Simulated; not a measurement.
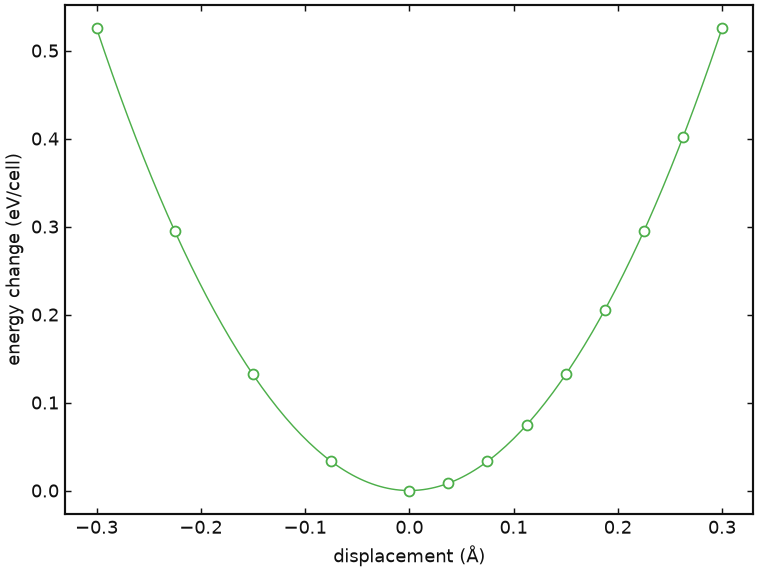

The picture above shows the energy change against displacement for HfN, space group Fm-3m (No. 225).

The given structure:
```
CELL_PARAMETERS angstrom
0.00000 2.25900 2.25900
2.25900 0.00000 2.25900
2.25900 2.25900 0.00000
ATOMIC_POSITIONS crystal
Hf 0.00000 0.00000 0.00000
N 0.50000 0.50000 0.50000
```

Computed with an electronic-structure code: all atoms of one element of a crystal moved along a line, all else fixed, by plane-wave density functional theory with PAW datasets, free energies less that of the undisturbed cell, pressure positive in compression; scalar-relativistic. Level: PBE, no spin polarisation.

```tsv
setting	value
wave cutoff	420 eV
k mesh	18×18×18
occupations	Gaussian
smearing width	0.15 eV
k shift	(0, 0, 0) (mesh steps)
start	as given
moved element	N
direction	(0, -0.7071, -0.7071) (Cartesian unit vector)
```

The points at displacement −0.225, −0.075, 0.15 and 0.3 follow from computed ones by symmetry.

From this curve and the settings, what does the calculation give for the force along the direction (sum over moved atoms) and pressure at the same points?

The force along the direction (sum over moved atoms) falls from 3.52 eV/Å at displacement −0.3000 Å to −3.52 eV/Å at 0.3000 Å, and changes sign near 0.000 Å. The pressure goes from 16.9 GPa at displacement −0.3000 Å to 16.9 GPa at 0.3000 Å, not monotonically, with a low of 5.4 GPa at 0.0000 Å.

| displacement (Å) | force along the direction (sum over moved atoms) (eV/Å) | pressure (GPa) |
| --- | --- | --- |
| −0.3000 | 3.52 | 16.9 |
| −0.2250 | 2.61 | 12.0 |
| −0.1500 | 1.74 | 8.4 |
| −0.0750 | 0.88 | 6.2 |
| 0.0000 | 0.00 | 5.4 |
| 0.0375 | −0.44 | 5.6 |
| 0.0750 | −0.88 | 6.2 |
| 0.1125 | −1.32 | 7.1 |
| 0.1500 | −1.74 | 8.4 |
| 0.1875 | −2.17 | 10.0 |
| 0.2250 | −2.61 | 12.0 |
| 0.2625 | −3.08 | 14.3 |
| 0.3000 | −3.52 | 16.9 |

Caveats: no spin polarisation, a magnetic state may lie lower; reference crystal is not relaxed.

Cost: 9 of the runs behind this (PBE single point; inputs of 2 atoms) needed 7.3 to 94 s of wall time each (median 67 s), on one thread of Arm Neoverse N1 or Arm Neoverse V1. Launch command: `dft run input.yaml --threads 1 --pin off --max-ram 2560MiB --backend cpu --events-out ev --progress --plain --runs-dir out`. The hosts were shared with other jobs. The program was a development build.
